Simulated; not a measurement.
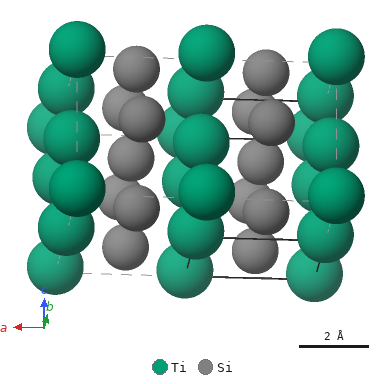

This spheres-only model is shown from a general direction. A block of 2×2×1 cells is shown, with one conventional unit cell in solid outline.

Caption:

Composition: TiSi. Space group Amm2 (No. 38), lattice base-centred orthorhombic. In the cell are 2 Ti, 2 Si, which makes 2 formula units. The Ti atoms are each bonded to eight Si and four Ti (about 2.6 to 2.9 Å to Si, 2.8 Å to Ti). Each Si atom is coordinated by eight Ti in a distorted cubic arrangement at about 2.6 to 2.9 Å.

The cell started as a structure listed in the Materials Project. Earlier steps of the study may have refined or changed the cell and positions. The program was used for an electronic-structure calculation on it.

Run time: the run behind this (2 atoms in its input) needed 31 s of wall time on one thread of Arm Neoverse V1, with a peak memory of 0.4 GiB. The host was shared, and the program was a development build.
